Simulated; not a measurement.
System: K₃P, space group P6_3/mmc (No. 194).

Input of the run:
```
crystal:
  lattice:
    - [5.6315266686, 0.0, 0.0]
    - [-2.8157633343, 4.8770451571, 0.0]
    - [0.0, 0.0, 9.9645694992]
  atoms:
    - { symbol: K, position: [0.3333333333, 0.6666666667, 0.5794900948] }
    - { symbol: K, position: [0.6666666667, 0.3333333333, 0.0794900948] }
    - { symbol: K, position: [0.6666666667, 0.3333333333, 0.4205099052] }
    - { symbol: K, position: [0.3333333333, 0.6666666667, 0.9205099052] }
    - { symbol: K, position: [0.0, 0.0, 0.75] }
    - { symbol: K, position: [0.0, 0.0, 0.25] }
    - { symbol: P, position: [0.6666666667, 0.3333333333, 0.75] }
    - { symbol: P, position: [0.3333333333, 0.6666666667, 0.25] }
kpoints:
  mp_grid: { grid: [6, 6, 2] }
hamiltonian:
  xc: pbesol
scf:
  occupations: { method: fixed }
phonons:
  method: dfpt
  dielectric: true
  qpoints: [[0, 0, 0]]
  rigid_motions: translations
```

Command:
```bash
dft run input.yaml --threads 2 --pin off --max-ram 29491MiB --backend cpu --events-out ev --progress --plain --runs-dir out
```

Method: Born effective charges by linear response at the zone centre, in units of the proton charge, Cartesian axes of the given cell; DFT, PBEsol, plane waves, PAW. Level: PBEsol, no spin polarisation.

periodic directions 3; potentials PAW; wave cutoff 420 eV; k mesh 6×6×2.

What does the calculation give for the mean Born effective charge of each atom? The cases: K 1; K 2; K 3; K 4; K 5; K 6; P 1; P 2.

P 1 and P 2 share the largest size, 2.64 e, and the charges add up to 0.00 e. P 1 and P 2 are equally anisotropic; for P 1: its diagonal components run from −2.78 to −2.57 e. The Born charge xx, in e, is 0.828 for K 1, 0.828 for K 2, 0.828 for K 3, 0.828 for K 4, 0.910 for K 5, 0.910 for K 6, −2.567 for P 1 and −2.567 for P 2. The Born charge zz, in e, is 0.946 for K 1, 0.946 for K 2, 0.946 for K 3, 0.946 for K 4, 0.891 for K 5, 0.891 for K 6, −2.783 for P 1 and −2.783 for P 2.

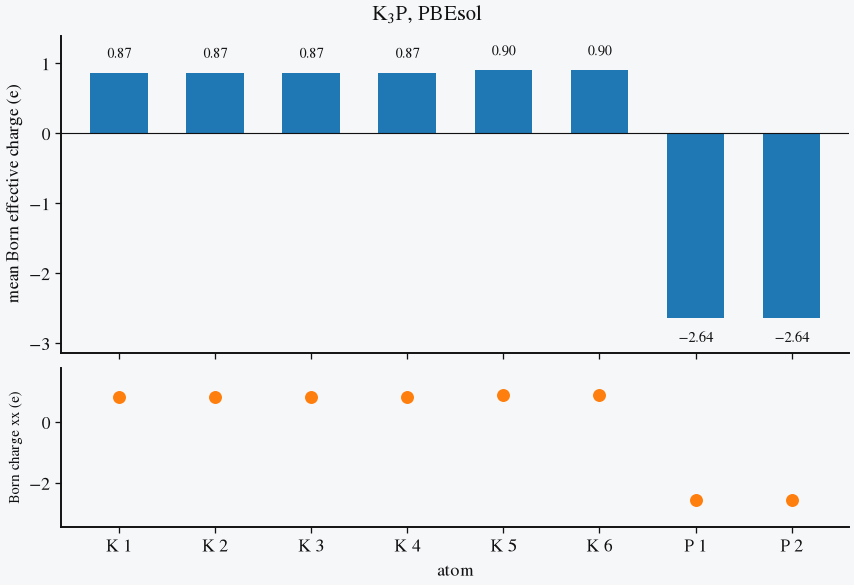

Limits of the calculation: field response not settled on the k mesh.

Timing: the PBEsol phonon run behind this took 3.9 min of wall time on 2 threads of AMD EPYC 7R13 (Zen 3), with a peak memory of 2 GiB. The host was shared, so the time is rough. The program was a development build.
